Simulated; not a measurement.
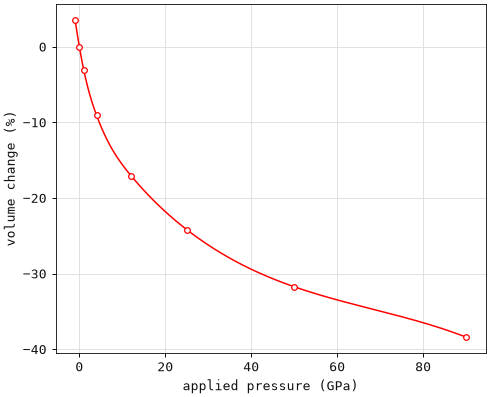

The plot gives the computed volume change against applied pressure.

Method: volume, enthalpy and cell of a crystal along a series of hydrostatic pressures at zero temperature, keeping its symmetry; changes are against the given cell; the k mesh follows the cell and the gap; plane waves with PAW datasets, Γ-centred k mesh; energies extrapolated to zero smearing. Level: PBEsol, no spin polarisation.

Q: For which of these solids was it computed?
A. HgF₂, Fm-3m (No. 225), 14.2 Å³/atom
B. VIr, P4/mmm (No. 123), 13.4 Å³/atom
C. Hg, P6_3/mmc (No. 194), 23.7 Å³/atom
D. YB₂, P6/mmm (No. 191), 11.8 Å³/atom

A: C, Hg: volume change from −38.39 % to 3.60 %. The others give: VIr, volume change from −9.97 % to 0.68 %; YB₂, volume change from −21.20 % to 1.80 %; HgF₂, volume change from −20.13 % to 2.11 %.

For Hg, limits of the calculation: far from the equilibrium volume.

Timing: 29 timed runs behind this (inputs of 2 to 3 atoms) took 5.8 s to 2.7 min of wall time each (median 46 s), on one thread (processor not recorded). The program was a development build.
